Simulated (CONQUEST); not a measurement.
Run report: TaS₂, single-point calculation at one volume of an equation of state

TaS₂ (P-3m1, 6 atoms in the cell), computed with Kohn-Sham DFT of a periodic cell, LDA, PseudoDojo NC LDA, no spin polarisation (CONQUEST 1.3).

The structure derives from an entry of the Crystallography Open Database. It belongs to a series of runs on one base structure; here: volume scaled by 1.04.

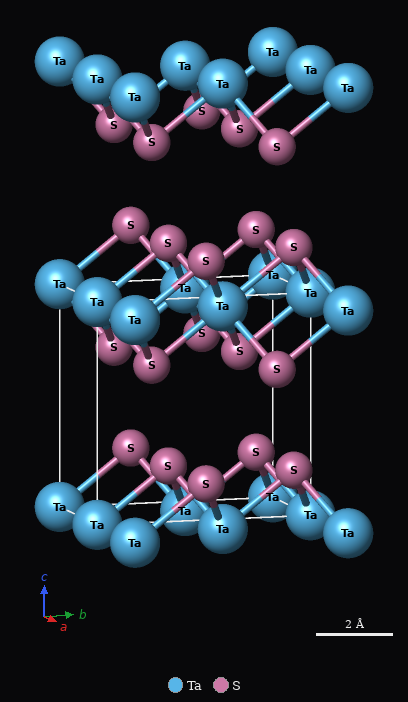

The structure as given in the input (ball-and-stick view of the cell of the calculation, repeated 2 × 1 × 2, seen slightly off an axis).

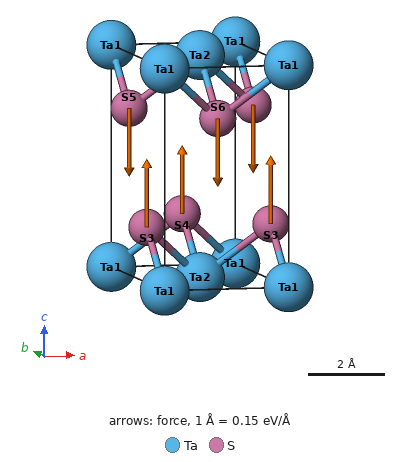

Forces on the atoms as orange arrows (ball-and-stick view of the cell of the calculation, seen slightly off an axis; atoms are numbered from 1 in the order of the input). The largest act on all 4 S atoms (0.28 eV/Å). The geometry is not a stationary point of this energy.

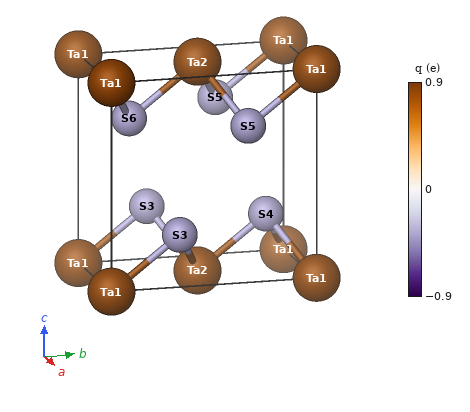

Mulliken charges, as the colour of each atom (ball-and-stick view of the cell of the calculation, seen slightly off an axis; atoms are numbered from 1 in the order of the input). By element: Ta +0.85 and S −0.43 e.

The input and output of the run follow.

## Input file
```
IO.Title TaS2
IO.Coordinates coords.dat
IO.FractionalAtomicCoords T
IO.Iprint 2
IO.Iprint_init 1
General.NumberOfSpecies 2
General.PseudopotentialType hamann
AtomMove.TypeOfRun static
AtomMove.FullStress T
Grid.PointsAlongX 32
Grid.PointsAlongY 60
Grid.PointsAlongZ 60
DM.SolutionMethod diagon
Diag.MPMesh T
Diag.GammaCentred T
Diag.MPMeshX 8
Diag.MPMeshY 5
Diag.MPMeshZ 5
Diag.kT 0.00183747
minE.SCTolerance 1e-6
SC.MaxIters 100
IO.AtomChargeOutput T
%block ChemicalSpeciesLabel
1 180.950 Ta
2 32.070 S
%endblock
```

Command:
```bash
Conquest
```

## What the program printed
```
Simulation cell dimensions:     6.4139 a0 x    11.1092 a0 x    11.2195 a0

      Atomic coordinates (a0)
         Atom         X         Y         Z  Species
            1    0.0000    0.0000    0.0000        1
            2    3.2069    5.5546    0.0000        1
            3    0.0000    3.7031    2.8049        2
            4    3.2069    9.2577    2.8049        2
            5    0.0000    7.4061    8.4146        2
            6    3.2069    1.8515    8.4146        2

         Monkhorst-Pack mesh:   8 x   5 x   5 gamma-centred
        This calculation includes non-local pseudopotentials,
         with a maximum core radius of      7.69991177

    Job title: TaS2
    Job to be run: static calculation

    Ground state search:
      Support functions represented with PAO basis
      1:1 PAO to SF mapping
      Non-spin-polarised electrons
      Solving for the K matrix using diagonalisation
      Using Fermi-Dirac smearing

    Integration grid size:     32 x   60 x   60

    Integration grid spacing:  0.200 a0 x 0.185 a0 x 0.187 a0

    Number of species:  2
    --------------------------------------------------------
    |   #  mass (au)  Charge (e)  SF Rad (a0)  NSF  Label  |
    --------------------------------------------------------
    |   1    180.950      13.000        8.017   19  Ta     |
    |   2     32.070       6.000        6.414   13  S      |
    --------------------------------------------------------
          SCF tolerance:                 0.00000100
          SCF iterations:               100

    LibXC version:  6. 2. 2
    Using the LDA functional Slater exchange
    Using the LDA functional Perdew & Wang

           radial cut-off to be used is taken to be max PAO cut-off radius for this species:    7.699912

           greatest ang. mom. for making density from PAOs:  2

           radial cut-off to be used is taken to be max PAO cut-off radius for this species:    6.083497

           greatest ang. mom. for making density from PAOs:  2
    Minimum blocs/proc is     1800. Maximum blocs/proc is     1800
    set_atom_dens: In set_atomic_density, electrons :      50.000000000000
 matrix_size & matrix_size_padH =           90          90

    Screened ion int: energy:    -122.942483045433 Ha

    new_SC_potl: Starting.  Tolerance:  0.10000E-05

    PulayMixSC: Starting Pulay mixing, A_up =  0.500 A_dn =  0.500
    PulayMixSC: Spin non-polarised calculation.
          Harris-Foulkes Energy            :      -174.785822166233999 Ha
          GroundState Energy (E-(1/2)TS)   :      -174.786133430691052 Ha
          Free Energy (E-TS)               :      -174.786444695148106 Ha
          DFT Total Energy                 :      -174.638405596886514 Ha
          Total number of electrons        :        50.000000000001016
    PulayMixSC: Pulay iteration     1 residual:              0.28310E-02
          Harris-Foulkes Energy            :      -174.785609729205817 Ha
          GroundState Energy (E-(1/2)TS)   :      -174.786255274755376 Ha
          Free Energy (E-TS)               :      -174.786900820304965 Ha
          DFT Total Energy                 :      -174.529557271629329 Ha
          Total number of electrons        :        50.000019162104792
    PulayMixSC: Pulay iteration     2 residual:              0.26567E-02
          Harris-Foulkes Energy            :      -174.747793341781488 Ha
          GroundState Energy (E-(1/2)TS)   :      -174.748218492741245 Ha
          Free Energy (E-TS)               :      -174.748643643701001 Ha
          DFT Total Energy                 :      -174.707219028144380 Ha
          Total number of electrons        :        50.000024529116047
    PulayMixSC: Pulay iteration     3 residual:              0.10740E-02
          Harris-Foulkes Energy            :      -174.739618092434597 Ha
          GroundState Energy (E-(1/2)TS)   :      -174.740146136797989 Ha
          Free Energy (E-TS)               :      -174.740674181161410 Ha
          DFT Total Energy                 :      -174.737802536079812 Ha
          Total number of electrons        :        50.000034175027821
    PulayMixSC: Pulay iteration     4 residual:              0.29094E-03
          Harris-Foulkes Energy            :      -174.739215840733920 Ha
          GroundState Energy (E-(1/2)TS)   :      -174.739741528114848 Ha
          Free Energy (E-TS)               :      -174.740267215495777 Ha
          DFT Total Energy                 :      -174.739192397174605 Ha
          Total number of electrons        :        50.000040918452072
    PulayMixSC: Pulay iteration     5 residual:              0.45528E-04
          Harris-Foulkes Energy            :      -174.739208125395066 Ha
          GroundState Energy (E-(1/2)TS)   :      -174.739732858610267 Ha
          Free Energy (E-TS)               :      -174.740257591825440 Ha
          DFT Total Energy                 :      -174.739198374975501 Ha
          Total number of electrons        :        50.000041580753866
    PulayMixSC: Pulay iteration     6 residual:              0.19328E-04
          Harris-Foulkes Energy            :      -174.739204554772442 Ha
          GroundState Energy (E-(1/2)TS)   :      -174.739729855608317 Ha
          Free Energy (E-TS)               :      -174.740255156444221 Ha
          DFT Total Energy                 :      -174.739204471844488 Ha
          Total number of electrons        :        50.000042485917099
    PulayMixSC: Pulay iteration     7 residual:              0.23352E-05
          Harris-Foulkes Energy            :      -174.739204153883151 Ha
          GroundState Energy (E-(1/2)TS)   :      -174.739729529489495 Ha
          Free Energy (E-TS)               :      -174.740254905095867 Ha
          DFT Total Energy                 :      -174.739204149618871 Ha
          Total number of electrons        :        50.000041983265717
    PulayMixSC: Pulay iteration     8 residual:              0.48898E-06
    PulayMixSC: Reached SCF tolerance of  0.48898E-06 after      8 iterations
      | Number of electrons      =        50.000042
      |* band energy as 2Tr[K.H] =       -43.068411996591493 Ha
      |  screened ion-ion energy =      -122.942483045433249 Ha
      |  Ha correction           =         0.744234417848627 Ha
      |  XC correction           =        -9.472536640574441 Ha
      | GS Energy as E-(1/2)TS   =      -174.739729529489495 Ha
      | Free Energy as E-TS      =      -174.740254905095867 Ha
      |* Harris-Foulkes energy   =      -174.739204153883151 Ha
      |* DFT total energy        =      -174.739204149618871 Ha
      |  estimated accuracy      =        -0.000000004264280 Ha

    force: Forces on atoms (Ha/a0)
    force:  Atom   X              Y              Z
    force:     1  -0.0000000000   0.0000000000   0.0000000000
    force:     2  -0.0000000000  -0.0000000000   0.0000000000
    force:     3  -0.0000000002   0.0000308243   0.0053549884
    force:     4  -0.0000000002   0.0000308243   0.0053549884
    force:     5   0.0000000000  -0.0000308243  -0.0053549884
    force:     6   0.0000000000  -0.0000308243  -0.0053549884

    force: Maximum force :        0.00535499(Ha/a0) on atom         3 in z direction
    force: Force Residual:        0.00437240 Ha/a0
    force: Total stress:          5.20376429    -0.00000002     0.00000003 GPa
                            -0.00000001     4.93074323    -0.00372176
                             0.00000003    -0.00372176     0.31404519
    force: Average pressure:     -3.48285090 GPa

    force: Finished force
    get_E_and_F: Change in energy during last step of electronic optimisation:  0.40089E-06

    BIBLIOGRAPHY: Please consider citing the following references in the conquest.bib file

    CONQUEST:         Bowler2002pt, Miyazaki2004, Nakata2020
    Basis:            Bowler2019
    DM:               Bowler:2006xr
    Pseudopotentials: Hamann2013, Bowler2019
    XC references from LibXC:
      P. A. M. Dirac.,  Math. Proc. Cambridge Philos. Soc. 26, 376 (1930)
```

## Key numbers

| quantity | value |
| --- | --- |
| outcome | converged |
| space group (tolerance 0.01 Å) | P-3m1 (164) |
| electrons treated | 50 |
| free energy | −4754.9246 eV |
| Fermi energy | −5.391 eV |
| gap on the k-point mesh | none (metallic) |
| pressure | −3.48 GPa |
| largest force (length of the vector) | 0.275 eV/Å |
| hardware | 1 thread of Intel Xeon (Emerald Rapids), 16 GiB of memory available, shared host |
| wall time | 80 s |
| peak memory | 0.82 GiB |

## Remarks

Spin–orbit coupling is left out, which matters for Ta.
